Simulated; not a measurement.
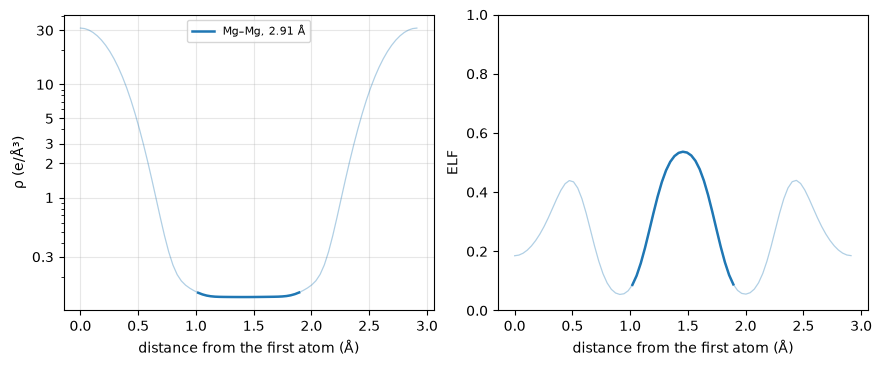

Mg. Valence pseudo-density and electron localisation function along straight lines between neighbouring atoms. Thin, pale parts lie inside the atomic spheres.

Space group P6₃/mmc; a cell that goes back to a database of computed crystals (as listed there, or changed since), not necessarily the ambient phase; computed pressure about 15 GPa in this cell.

Computed with DFT PBEsol, scalar-relativistic, plane waves, PAW.

In a PAW calculation such maps are meaningful between the atoms, not at the nuclei.

**What can be read from the curves?**

Mg–Mg (2.91 Å): ρ at the midpoint is about 0.13 e/Å³; the ELF reaches about 0.55 near the midpoint.

Run time: the run behind this needed 30 s of wall time on one thread of Intel Xeon Platinum 8488C (Sapphire Rapids). Shared host; development build.
